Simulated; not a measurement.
# TaRu: 5 runs along one coordinate

System: TaRu (2 atoms in the cell).
Method: DFT r2SCAN, scalar-relativistic, plane waves, PAW, no spin polarisation.

The 5 runs differ only in the geometry, by a shift of atoms along one path in a fixed cell. The shift s is measured from run 3: Ru2 moves along the Cartesian direction (−0.56, −0.56, −0.62). The structure derives from an entry of the Crystallography Open Database.

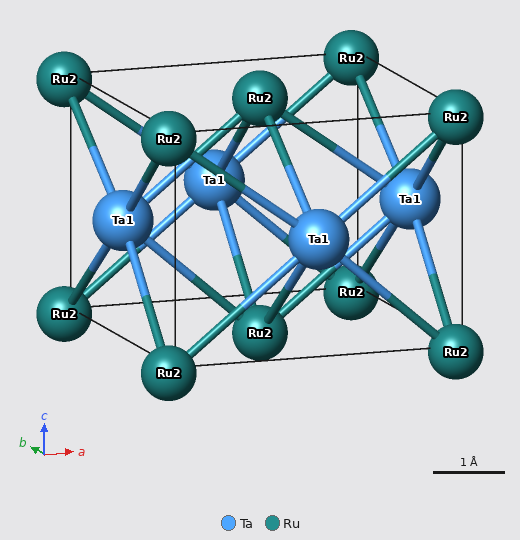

Figure 1. The structure of run 3 (ball-and-stick view of the cell 2 times as large as that of the calculation, set on its symmetry axes, seen slightly off an axis; atoms are numbered from 1 in the order of the input). An atom can appear more than once, as a periodic image.

## Input of run 3
```yaml
crystal:
  lattice:
    - [3.053, 0.0, 0.0]
    - [0.0, 3.053, 0.0]
    - [0.0, 0.0, 3.389]
  atoms:
    - { symbol: Ta, position: [0.5, 0.5, 0.5] }
    - { symbol: Ru, position: [-0.022773643, -0.022773643, -0.022773643] }
basis:
  ecutwfc: 500
kpoints:
  mp_grid: { grid: [16, 16, 14] }
hamiltonian:
  xc: r2scan
scf:
  occupations: { method: gaussian, width: 0.15 }
output:
  forces: true
  stress: true
  eigenvalues: true
```

Command:
```bash
dft run input.yaml --threads 1 --pin off --max-ram 2560MiB --backend cpu --events-out ev --progress --plain --runs-dir out
```

Run 4 differs from it as follows:
```diff
-    - { symbol: Ru, position: [-0.022773643, -0.022773643, -0.022773643] }
+    - { symbol: Ru, position: [-0.0683209291, -0.0683209291, -0.0683209291] }
```

## Results, with one run withheld

```csv
run,shift s of Ru2 (Å),"free energy per atom, from the lowest run given (meV)",pressure (GPa),force along the path (eV/Å)
1,−0.6250,418.96,21.11,4.612
2,−0.3750,67.74,3.75,1.518
3,0.0000,0.00,−0.05,−0.685
4,0.2500,?,?,?
5,0.3125,292.58,15.35,−3.522
```

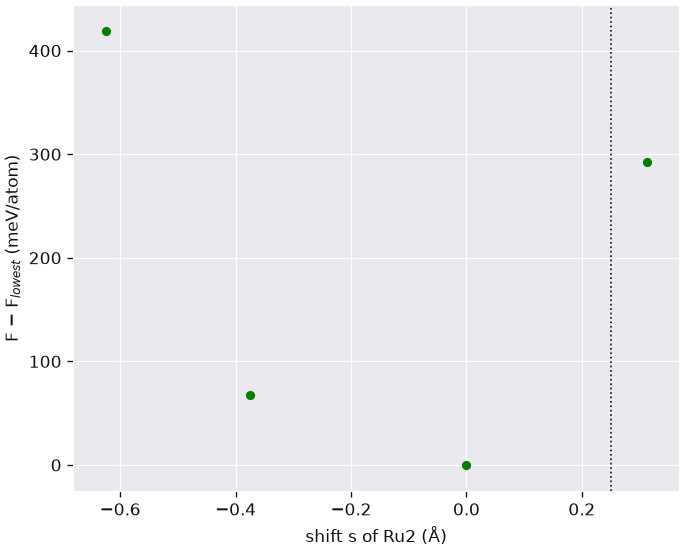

Figure 2. Free energy per atom of the runs given; the dotted line marks run 4.

Fit the runs given and predict run 4.

A quadratic polynomial in the coordinate, fitted to the 4 runs given, misses them by at most 11.10 meV per atom. With x = s + 0.1719, it reads F = −30.858 − 181.13 x + 1767.5 x² (meV per atom). At run 4 it gives 207.34 meV per atom, and the run itself gives 196.28. The slope of the fit gives a force −dF/ds of −2.621 eV/Å along the path (summed over the atoms that move), and the printed forces give −2.680 eV/Å. The fit has its minimum at s = −0.1207 Å.

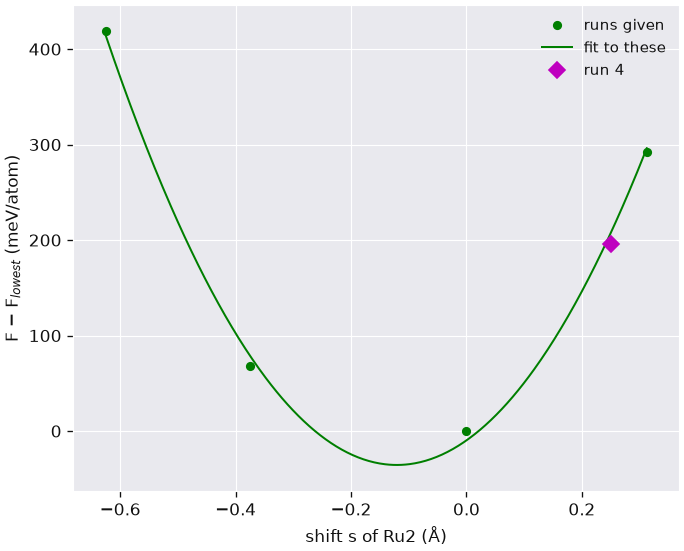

Figure 3. The fit and the withheld run.

## Output, shortened to warnings, some set-up lines, iterations and results (run 4)
```
Basis set: ecut = 500 eV, 805 PW (Γ), exchange–correlation on 96×96×100 points (64 copies of the dense FFT grid, shifted against one another)
Symmetry: 2 space group operations
k-points: 962 of 3584 (time reversal used)
Initial density: superposition of atomic densities (neutral atoms: chi_scale 0, normalization atom), corrected by the library's trained network
[...]
SCF iter   1: F=—  HF=-15835.279107 eV  |F-HF|=—  |Δ(HF+E_count)|=         —  Δρ=1.09e-2  dr2=2.35e-2  dr2_τ=4.31e-2  ethr=1.77e-3  ⟨swp⟩=5.2  Hψ=81795  notcnv=0
SCF iter   2: F=—  HF=-15835.303967 eV  |F-HF|=—  |Δ(HF+E_count)|=   2.49e-2  Δρ=6.02e-3  dr2=1.13e-2  dr2_τ=1.68e-3  ethr=8.10e-5  ⟨swp⟩=2.4  Hψ=38005  notcnv=0
SCF iter   3: F=—  HF=-15835.305157 eV  |F-HF|=—  |Δ(HF+E_count)|=   1.19e-3  Δρ=5.36e-3  dr2=1.00e-2  dr2_τ=1.18e-3  ethr=3.89e-5  ⟨swp⟩=2.0  Hψ=24410  notcnv=0
SCF iter   4: F=—  HF=-15835.304681 eV  |F-HF|=—  |Δ(HF+E_count)|=   4.75e-4  Δρ=7.38e-4  dr2=1.32e-4  dr2_τ=1.11e-5  ethr=3.46e-5  ⟨swp⟩=1.8  Hψ=22214  notcnv=0
SCF iter   5: F=—  HF=-15835.304751 eV  |F-HF|=—  |Δ(HF+E_count)|=   6.93e-5  Δρ=5.73e-4  dr2=1.73e-4  dr2_τ=1.11e-5  ethr=4.54e-7  ⟨swp⟩=2.0  Hψ=24663  notcnv=0
SCF iter   6: F=—  HF=-15835.304744 eV  |F-HF|=—  |Δ(HF+E_count)|=   7.21e-6  Δρ=1.29e-4  dr2=7.84e-6  dr2_τ=5.32e-7  ethr=4.54e-7  ⟨swp⟩=1.3  Hψ=19210  notcnv=0
SCF iter   7: F=—  HF=-15835.304745 eV  |F-HF|=—  |Δ(HF+E_count)|=   1.25e-6  Δρ=4.63e-5  dr2=9.78e-7  dr2_τ=4.82e-8  ethr=2.70e-8  ⟨swp⟩=1.1  Hψ=18395  notcnv=0
SCF iter   8: F=-15835.304745 eV  HF=-15835.304745 eV  |F-HF|=1.79e-9  |Δ(HF+E_count)|=   3.17e-9  Δρ=7.43e-6  dr2=1.15e-8  dr2_τ=1.13e-9  ethr=3.45e-10  ⟨swp⟩=3.7  Hψ=78484  …
SCF 1 converged in 8 iterations: F = -15835.304745 eV  dr2 = 1.15e-8
SCF converged after 8 iterations
Free energy (F): -15835.304745 eV
Harris-Foulkes:  -15835.304745 eV  (|F-HF|=1.79e-9)
Internal energy: -15835.286461 eV  (E = F + TS)
E sigma→0 (E₀):  -15835.295603 eV
Entropy (-TS):   -0.018284 eV (-9.142 meV/atom)
Fermi energy:    21.319927 eV
--- Per-component energies (eV) ---
  E_band       = -200.893103
  E_kinetic    = 884.835305
  E_local      = -1984.006412  (includes V_loc(G=0)·N_el)
  E_nonlocal   = 358.875597
  E_hartree    = 674.926180
  E_xc         = -389.762214
  E_vxc        = -490.674728  (∫ρ·V_xc dr)
  E_paw        = -11902.695482  (= ΣΔE_a)
  E_vpaw       = -349.972496  (= ΣTr[D̂ρ^β])
  E_aug_tail   = 0.000181  (compensation charges beyond the density's cutoff)
  E_vtau       = 30.198317  (kinetic-family band-sum trace: ∫τ·v_τ [+ j·A + Jᵃ·Aᵃ] dr)
  E_ewald      = -3476.392380
  E_core_change = -1.067236  (= ΣΔE_core)
  E_smearing   = -0.018284  (= −TS)
  E_closure    = -0.000000  (closes the sum)
  Σ components = -15835.304745   (vs F -15835.304745, Δ=0.00e0)
--- Forces (eV/Å), atoms counted from 1 ---
  atom   1  Ta    -1.38938305    -1.38938305    -1.83658990
  atom   2  Ru     1.38940450     1.38940450     1.83668818
  max |Σ_I F_I| component: 9.83e-5 eV/Å
--- Stress (GPa, compression-positive) ---
        8.977277       2.635231       4.306836
        2.635231       8.977277       4.306836
        4.306838       4.306838      13.840599
  P = ⅓ Tr σ = 10.5984 GPa (105.984 kbar)
```

Notes: Spin–orbit coupling is left out, which matters for Ta.

Cost: 5 timed runs behind this (r2SCAN single point; inputs of 2 atoms) took 1.8 to 1.9 min of wall time each (median 1.9 min), on one thread of Arm Neoverse V1. The hosts were shared, and the program was a development build.
